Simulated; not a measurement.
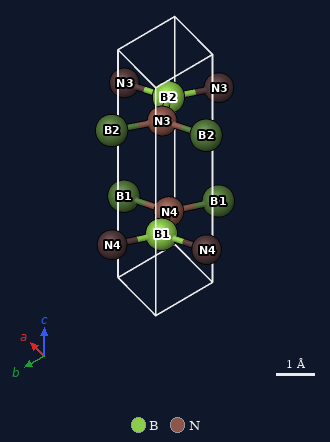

Figure 1. The structure as given in the input (ball-and-stick view of the cell of the calculation, seen at an oblique angle; neighbours outside the cell are drawn fainter; atoms are numbered from 1 in the order of the input). An atom can appear more than once, as a periodic image. Near neighbours in the periodic cell (some may lie outside the picture): B has 3 N at 1.39 to 1.50 Å; N has 3 B at 1.39 to 1.50 Å.

## BN: a failed or faulty run and its cure

System: BN (Pm, 4 atoms in the cell, total charge −6).
Method of run A: DFT, LDA, plane waves, PAW, no spin polarisation.

The structure derives from an entry of the Crystallography Open Database. Some settings of this run were made unusual or wrong on purpose. Text and figures count atoms from 1; the logs count them from 0 in places.

The input, run A:
```yaml
crystal:
  lattice:
    - [2.5039917043, 0.0, 0.0]
    - [-1.2519958522, 2.1685204268, 0.0]
    - [0.0, 0.0, 6.6612]
  atoms:
    - { symbol: B, position: [0.3483094213, 0.6666666667, 0.25] }
    - { symbol: B, position: [0.6666729444, 0.3333333333, 0.75] }
    - { symbol: "N", position: [0.3333340471, 0.6666666667, 0.75] }
    - { symbol: "N", position: [0.6551032077, 0.3333333333, 0.25] }
basis:
  ecutwfc: 420
kpoints:
  mp_grid: { grid: [12, 12, 4] }
hamiltonian:
  xc: lda
scf:
  occupations: { method: gaussian, width: 0.05 }
  max_iter: 50
output:
  forces: true
  eigenvalues: true
  stress: true
total_charge: -6
```

Command:
```bash
dft run input.yaml --threads 2 --pin off --max-ram 5120MiB --backend cpu --events-out ev --progress --plain --runs-dir out
```

Hardware: 2 threads of Intel Xeon @ 2.50GHz (Skylake/Cascade Lake), 189 GiB of memory available, shared host.

Output, shortened to warnings, some set-up lines, iterations and results (run A):
```
Basis set: ecut = 420 eV, 713 PW (Γ)
Symmetry: 2 space group operations
k-points: 222 of 576 (time reversal used)
Initial density: superposition of atomic densities (neutral atoms scaled as one to the charged cell's electrons: chi_scale 0, normalization atom), corrected by the library's trained network
[...]
SCF iter   1: F=—  HF=-1050.777726 eV  |F-HF|=—  |Δ(HF+E_count)|=         —  Δρ=6.12e-1  dr2=1.94e2  ethr=1.77e-3  ⟨swp⟩=6.1  Hψ=19507  notcnv=0
SCF iter   2: F=—  HF=-1004.886802 eV  |F-HF|=—  |Δ(HF+E_count)|=    4.59e1  Δρ=4.58e-1  dr2=5.61e1  ethr=1.77e-3  ⟨swp⟩=8.9  Hψ=20360  notcnv=0  defer=115
SCF iter   3: F=—  HF=-985.744568 eV  |F-HF|=—  |Δ(HF+E_count)|=    1.91e1  Δρ=3.64e-2  dr2=1.38e0  ethr=1.77e-3  ⟨swp⟩=6.7  Hψ=14622  notcnv=0  defer=73
SCF iter   4: F=—  HF=-985.651514 eV  |F-HF|=—  |Δ(HF+E_count)|=   9.31e-2  Δρ=1.70e-2  dr2=3.33e-1  ethr=1.77e-3  ⟨swp⟩=4.7  Hψ=7400  notcnv=0  defer=65
SCF iter   5: F=—  HF=-985.624762 eV  |F-HF|=—  |Δ(HF+E_count)|=   2.68e-2  Δρ=6.36e-3  dr2=8.25e-3  ethr=1.51e-3  ⟨swp⟩=2.9  Hψ=5306  notcnv=0  defer=50
SCF iter   6: F=—  HF=-985.625363 eV  |F-HF|=—  |Δ(HF+E_count)|=   6.02e-4  Δρ=8.50e-4  dr2=1.03e-4  ethr=3.75e-5  ⟨swp⟩=2.9  Hψ=6088  notcnv=0  defer=52
SCF iter   7: F=—  HF=-985.625358 eV  |F-HF|=—  |Δ(HF+E_count)|=   5.08e-6  Δρ=2.79e-4  dr2=8.82e-6  ethr=4.69e-7  ⟨swp⟩=2.7  Hψ=5978  notcnv=0  defer=39
SCF iter   8: F=—  HF=-985.625358 eV  |F-HF|=—  |Δ(HF+E_count)|=   2.49e-7  Δρ=4.79e-5  dr2=4.93e-7  ethr=4.01e-8  ⟨swp⟩=2.3  Hψ=5787  notcnv=0  defer=37
SCF iter   9: F=-985.625358 eV  HF=-985.625358 eV  |F-HF|=5.07e-9  |Δ(HF+E_count)|=   1.30e-7  Δρ=6.69e-6  dr2=9.41e-9  ethr=4.55e-10  ⟨swp⟩=9.2  Hψ=22788  notcnv=0
SCF 1 converged in 9 iterations: F = -985.625358 eV  dr2 = 9.41e-9
SCF converged after 9 iterations
Free energy (F): -985.625358 eV
Harris-Foulkes:  -985.625358 eV  (|F-HF|=5.07e-9)
Internal energy: -985.621985 eV  (E = F + TS)
E sigma→0 (E₀):  -985.623671 eV
Entropy (-TS):   -0.003373 eV (-0.843 meV/atom)
Fermi energy:    13.596731 eV
--- Per-component energies (eV) ---
  E_band       = 8.157109
  E_kinetic    = 500.952431
  E_local      = -712.100478  (includes V_loc(G=0)·N_el)
  E_nonlocal   = 135.633337
  E_hartree    = 227.706714
  E_xc         = -250.316037
  E_vxc        = -315.829584  (∫ρ·V_xc dr)
  E_paw        = -390.226411  (= ΣΔE_a)
  E_vpaw       = -55.912435  (= ΣTr[D̂ρ^β])
  E_aug_tail   = 0.000213  (compensation charges beyond the density's cutoff)
  E_ewald      = -497.523510
  E_core_change = 0.251757  (= ΣΔE_core)
  E_smearing   = -0.003373  (= −TS)
  E_closure    = 0.000000  (closes the sum)
  E_deformation_potential = -81.430505  (in the stress; not in F)
  Σ components = -985.625358   (vs F -985.625358, Δ=0.00e0)
--- Forces (eV/Å), atoms counted from 1 ---
  atom   1  B     -1.82164724     0.17994105     0.00000000
  atom   2  B     -0.04611830     0.02618164     0.00000000
  atom   3  N      0.02687794    -0.02058140     0.00000000
  atom   4  N      1.84089604    -0.18553962     0.00000000
  max |Σ_I F_I| component: 8.45e-6 eV/Å
--- Stress (GPa, compression-positive) ---
       -6.281579      -7.711765       0.000000
       -7.711765     -13.308084       0.000000
        0.000000       0.000000      26.386161
  P = ⅓ Tr σ = 2.2655 GPa (22.655 kbar)
```

Question: What went wrong, and how is the input to be mended?

Answer: This input holds a deliberate fault: a charge that the system can't hold (`total_charge`). The cell cannot bind or give up so many electrons; the background charge dominates. The program still converged, but the numbers can't be taken as results for the intended system. The cell is charged and computed with a neutralising background, so its energy and pressure depend on the cell and aren't those of a real crystal.

A run of the same system that converges differs from this input as follows (lines with − go, lines with + come):
```diff
-  max_iter: 50
-total_charge: -6
```

Output, shortened to warnings, some set-up lines, iterations and results (run B):
```
Basis set: ecut = 420 eV, 713 PW (Γ)
Symmetry: 2 space group operations
k-points: 222 of 576 (time reversal used)
Initial density: superposition of atomic densities (neutral atoms: chi_scale 0, normalization atom), corrected by the library's trained network
[...]
SCF iter   1: F=—  HF=-1052.598830 eV  |F-HF|=—  |Δ(HF+E_count)|=         —  Δρ=8.61e-3  dr2=2.42e-2  ethr=1.77e-3  ⟨swp⟩=6.6  Hψ=16149  notcnv=0
SCF iter   2: F=—  HF=-1052.592855 eV  |F-HF|=—  |Δ(HF+E_count)|=   5.98e-3  Δρ=4.13e-3  dr2=2.81e-3  ethr=1.51e-4  ⟨swp⟩=2.8  Hψ=6857  notcnv=0
SCF iter   3: F=—  HF=-1052.592013 eV  |F-HF|=—  |Δ(HF+E_count)|=   8.42e-4  Δρ=1.56e-3  dr2=3.68e-4  ethr=1.76e-5  ⟨swp⟩=2.3  Hψ=4389  notcnv=0
SCF iter   4: F=—  HF=-1052.591919 eV  |F-HF|=—  |Δ(HF+E_count)|=   9.48e-5  Δρ=2.41e-4  dr2=9.80e-6  ethr=2.30e-6  ⟨swp⟩=1.0  Hψ=2664  notcnv=0
SCF iter   5: F=—  HF=-1052.591917 eV  |F-HF|=—  |Δ(HF+E_count)|=   1.26e-6  Δρ=2.05e-5  dr2=5.00e-8  ethr=6.13e-8  ⟨swp⟩=2.3  Hψ=4433  notcnv=0
SCF iter   6: F=-1052.591917 eV  HF=-1052.591917 eV  |F-HF|=3.65e-9  |Δ(HF+E_count)|=   2.07e-8  Δρ=5.23e-6  dr2=5.22e-9  ethr=3.12e-10  ⟨swp⟩=2.4  Hψ=9552  notcnv=0
SCF 1 converged in 6 iterations: F = -1052.591917 eV  dr2 = 5.22e-9
SCF converged after 6 iterations
Free energy (F): -1052.591917 eV
Harris-Foulkes:  -1052.591917 eV  (|F-HF|=3.65e-9)
Internal energy: -1052.591917 eV  (E = F + TS)
E sigma→0 (E₀):  -1052.591917 eV
Fermi energy:    6.400490 eV
--- Per-component energies (eV) ---
  E_band       = -42.234399
  E_kinetic    = 365.788595
  E_local      = -698.655786  (includes V_loc(G=0)·N_el)
  E_nonlocal   = 119.790495
  E_hartree    = 223.294364
  E_xc         = -182.030215
  E_vxc        = -226.985751  (∫ρ·V_xc dr)
  E_paw        = -383.507811  (= ΣΔE_a)
  E_vpaw       = -48.761022  (= ΣTr[D̂ρ^β])
  E_aug_tail   = 0.000193  (compensation charges beyond the density's cutoff)
  E_ewald      = -497.523510
  E_core_change = 0.251757  (= ΣΔE_core)
  E_smearing   = -0.000000  (= −TS)
  E_closure    = -0.000000  (closes the sum)
  Σ components = -1052.591917   (vs F -1052.591917, Δ=0.00e0)
--- Forces (eV/Å), atoms counted from 1 ---
  atom   1  B     -2.72998685     0.28178836     0.00000000
  atom   2  B     -0.00145357    -0.00007229     0.00000000
  atom   3  N      0.00006702     0.00077119     0.00000000
  atom   4  N      2.73137279    -0.28248549     0.00000000
  max |Σ_I F_I| component: 1.77e-6 eV/Å
--- Stress (GPa, compression-positive) ---
       -4.965781      -3.681902       0.000000
       -3.681902      -5.636003       0.000000
        0.000000       0.000000      -0.640964
  P = ⅓ Tr σ = -3.7476 GPa (-37.476 kbar)
```

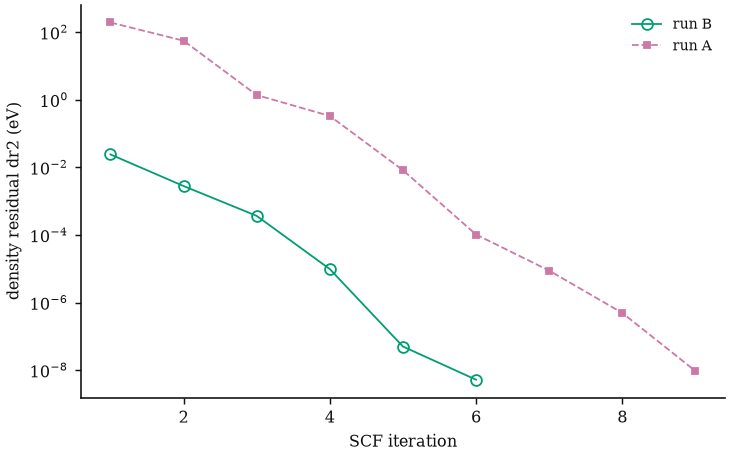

Figure 2. Convergence of the two runs: density residual dr2 against the SCF iteration. Run B takes 6 iterations in all, and run A takes 9.

The two runs side by side:

| quantity | run A | run B |
| --- | --- | --- |
| outcome | converged | converged |
| free energy per atom (eV) | −246.4063 | −263.1480 |
| energy per atom, smearing taken to zero (eV) | −246.4059 | −263.1480 |
| gap on the mesh (eV) | 0.00 | 3.95 |
| pressure (GPa) | 2.27 | −3.75 |
| largest force (eV/Å) | 1.850 | 2.746 |
| SCF iterations | 9 | 6 |
| irreducible k-points | 222 | 222 |
| plane waves at Γ | 713 | 713 |
| wall time (shared host) | 17 s | 8.2 s |

The total energies belong to different systems, so their difference says nothing on which is more stable or more accurate. A gap of 3.95 eV opens on the mesh, where run A has none. The pressure goes from 2.27 to −3.75 GPa. The largest force goes from 1.850 to 2.746 eV/Å. A charged cell is computed with a uniform neutralising background, so its energy and pressure depend on the cell and aren't those of a real crystal. The SCF takes 6 iterations against 9. On the same kind of shared host run B took about 0.48 times as long.
